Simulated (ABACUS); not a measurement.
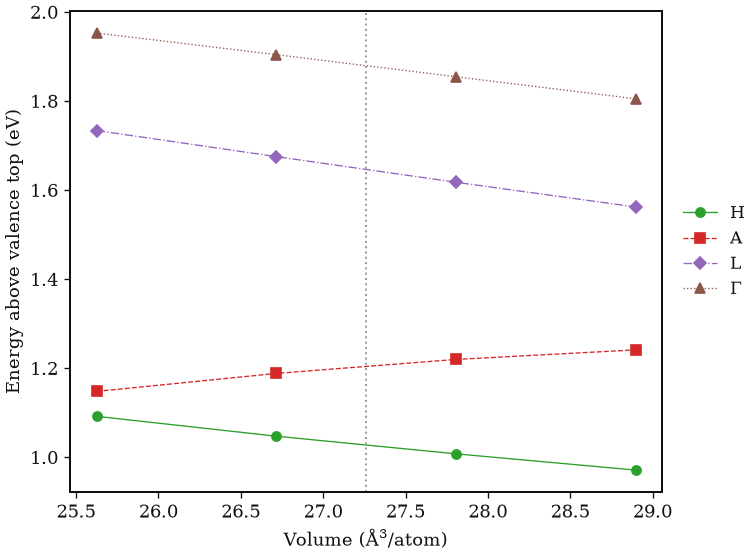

Lowest conduction level at each named k point, counted from the valence-band top at L. One run is left out (dotted line).

System: Se, space group P3_121, 3 atoms in the cell. The cell is scaled at fixed shape and fractional positions. At 27.26 Å³/atom, a = 4.366 Å, c = 4.954 Å (hexagonal axes). Computed with ABACUS 3.10.1: PBE, PseudoDojo NC SR 0.5 PBE stringent, TZDP LCAO (the cutoffs set its grid) basis, no spin polarisation, no spin-orbit coupling, 6×6×6 k mesh.

| volume | H (eV) | A (eV) | L (eV) | Γ (eV) |
| --- | --- | --- | --- | --- |
| 25.63 Å³/atom | 1.09 | 1.15 | 1.73 | 1.95 |
| 26.72 Å³/atom | 1.05 | 1.19 | 1.67 | 1.90 |
| 27.81 Å³/atom | 1.01 | 1.22 | 1.62 | 1.85 |
| 28.90 Å³/atom | 0.97 | 1.24 | 1.56 | 1.80 |

Q: Estimate the values at 27.26 Å³/atom.

A: Fits through the other points against the logarithm of the volume give 1.03 eV at H, 1.20 eV at A, 1.65 eV at L and 1.88 eV at Γ (straight lines). The run itself gives 1.03, 1.20, 1.65 and 1.88 eV, within 0.01 eV of the estimates.

Q: What are the deformation potentials dE/d ln V?

A: Straight lines against ln V have slopes of −1.0 eV at H, +0.8 eV at A, −1.4 eV at L and −1.2 eV at Γ.

The atomic orbitals were generated for these runs and aren't a published set. The basis of atomic orbitals isn't converged, which shifts gaps and empty levels. Spin-orbit coupling is left out, which matters for Se. LDA, GGA and most meta-GGA functionals understate gaps.

Wall times with 3 atoms in the input: PBE band structure, 13 s; PBE equation of state (4 runs), 30 to 36 s each. They ran on 4 MPI ranks of Intel Xeon Platinum 8259CL (Skylake/Cascade Lake). Launch command: `OMP_NUM_THREADS=1 mpirun -np 4 abacus > log`. The times give a sense of scale, and aren't a controlled comparison. The hosts were shared with other jobs, which can slow a run.
